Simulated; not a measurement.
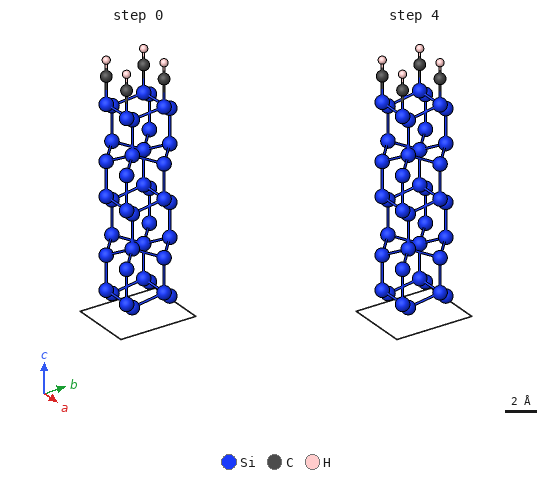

The structure of a slab of composition Si10HC (cut from the P6_3/mmc phase) before (left) and after (right) a constrained relaxation, at one scale.

The picture is a ball-and-stick view of the 2 × 2 repeat of the cell, outlined in the plane, without the vacuum, seen slightly off an axis.

Case: CH put at a top Si site. The slab is the (0 0 1) face of Si with CH on it. 5 atoms are held fixed.

All numbers below come from DFT PBEsol, scalar-relativistic, plane waves, PAW.

The input:
```yaml
crystal:
  lattice:
    - [3.8248883545, 0.0, 0.0]
    - [-1.9124441773, 3.3124504817, 0.0]
    - [0.0, 0.0, 33.545432599]
  atoms:
    - { symbol: Si, position: [0.3333333333, 0.6666666667, 0.2533876996] }
    - { symbol: Si, position: [0.6666666667, 0.3333333333, 0.2771414802] }
    - { symbol: Si, position: [0.6666666667, 0.3333333333, 0.3476524086] }
    - { symbol: Si, position: [0.3333333333, 0.6666666667, 0.371406189] }
    - { symbol: Si, position: [0.3333333333, 0.6666666667, 0.4419171174] }
    - { symbol: Si, position: [0.6666666667, 0.3333333333, 0.4657891345] }
    - { symbol: Si, position: [0.6666666667, 0.3333333333, 0.5364842437] }
    - { symbol: Si, position: [0.3333333333, 0.6666666667, 0.5597071144] }
    - { symbol: Si, position: [0.3333333333, 0.6666666667, 0.6312800744] }
    - { symbol: Si, position: [0.6666666667, 0.3333333333, 0.651191461] }
    - { symbol: C, position: [0.6666666667, 0.3333333333, 0.7072348581], spin: 1.0 }
    - { symbol: H, position: [0.6666666667, 0.3333333333, 0.7400262075] }
basis:
  ecutwfc: 420
kpoints:
  mp_grid: { grid: [9, 9, 1] }
hamiltonian:
  xc: pbesol
scf:
  occupations: { method: gaussian, width: 0.05 }
output:
  forces: true
  eigenvalues: true
  populations: true
  write_density: true
  write_potential: true
  elf: true
  volumetric_format: npy
magnetization:
  spin_polarized: true
relax:
  adjacent_minimum: "off"
  f_tol: 0.03
  max_steps: 70
  constraints: [{ sites: [0, 1, 2, 3, 4] }]
efield:
  axis: 3
  dipole_correction: true
  ramp_width: 0.04
```

Run as
```bash
dft run input.yaml --threads 1 --pin off --max-ram 2560MiB --backend cpu --events-out ev --progress --plain --runs-dir out
```

Summarise the run.

Answer. The atom that moves furthest is Si10 (0.14 Å along the normal (+c)). Largest moves by element: Si 0.14 Å, C 0.02 Å. H stays in place. The lattice vectors keep their values. Near-neighbour distances that change, for instance: Si10–C11 1.880 → 1.757 Å, Si9–Si10 2.307 → 2.360 Å, Si8–Si9 2.401 → 2.361 Å, C11–H12 1.100 → 1.085 Å. Bond angles that change, for instance: Si9–Si10–C11 106.8° → 110.6°, Si8–Si9–Si10 106.8° → 110.6°, Si10–Si9–Si10 112.0° → 108.3°. Over 3 accepted moves (4 points after the start) the energy falls by 0.192 eV per cell of the calculation. The largest force component left free by the constraints goes from 2.5 to 0.021 eV/Å. 1 step only repeated the SCF at the same geometry.

Limits of the set-up: the periodic images lie only 3.8 Å apart, so the values are limited by the cell's size.

The PBEsol relaxation behind this (12 atoms in its input) needed 4.5 min (wall time) on one thread of Arm Neoverse V2, with a peak memory of 0.76 GiB. The host was shared with other jobs. The program was a development build.
